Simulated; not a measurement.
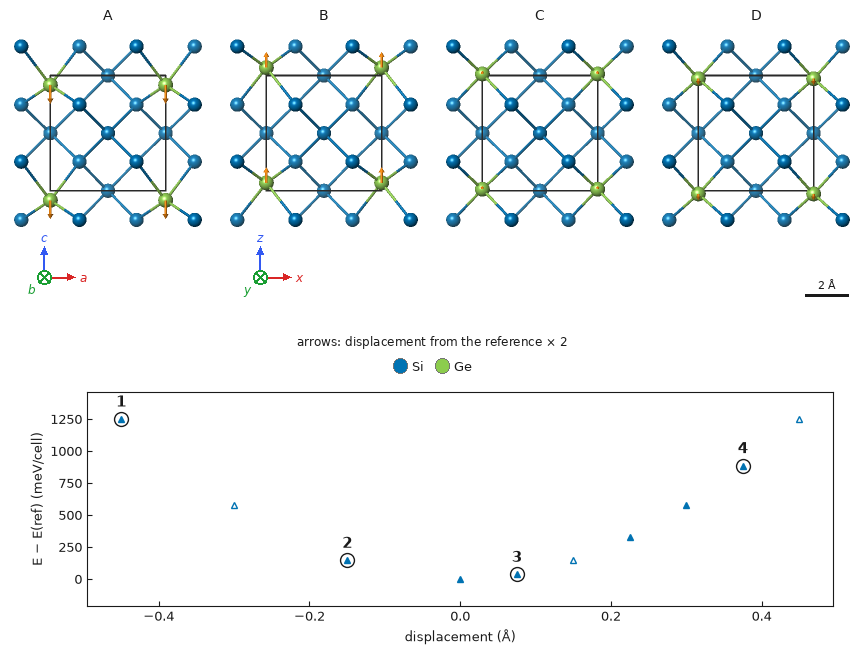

Crystalline Si$_{7}$Ge (P-43m): the Ge atom (one in each cell of 8 atoms) is moved along Cartesian [0 0 1], all else fixed. The frames are shuffled; the numbered points of the plot belong to them. Hollow markers are points alike by symmetry, not computed again. A ball-and-stick model of the cell of the calculation, seen along the b axis. Orange arrows: displacements from the reference.

All numbers below come from an electronic-structure code, DFT r2SCAN, scalar-relativistic, plane waves, PAW. (plane-wave cutoff 500 eV; k-point mesh 6 × 6 × 6; occupations gaussian; smearing width 0.05 eV; no spin polarisation). Energies (free energies at the smearing named) are counted from the relaxed crystal.

### Match the frames to the points.

Point 1 is frame A (the displacement −0.45 Å, 1251 meV/cell); 2 is frame D (the displacement −0.15 Å, 148 meV/cell); 3 is frame C (the displacement 0.075 Å, 37 meV/cell); 4 is frame B (the displacement 0.375 Å, 887 meV/cell). Of the computed points the lowest is at the displacement 0.00 Å, 0 meV/cell. The end points stand at 1251 meV/cell (−0.45 Å) and 1251 meV/cell (0.45 Å). A fit over the points gives a curvature at zero of about 13 eV/Å². The well is symmetric. At the highest point the shortest interatomic distance is 2.16 Å, against 2.36 Å in the reference. The distortion takes the space group from P-43m to Cmm2.

Timing: 7 of the runs behind this (r2SCAN single point; inputs of 8 atoms) took 11 to 20 s of wall time each (median 14 s), on 2 threads of virtual AMD Turin (Zen 5). Launch command: `dft run input.yaml --threads 2 --pin off --max-ram 5120MiB --backend cpu --events-out ev --progress --plain --runs-dir out`. The hosts were shared, and the program was a development build.
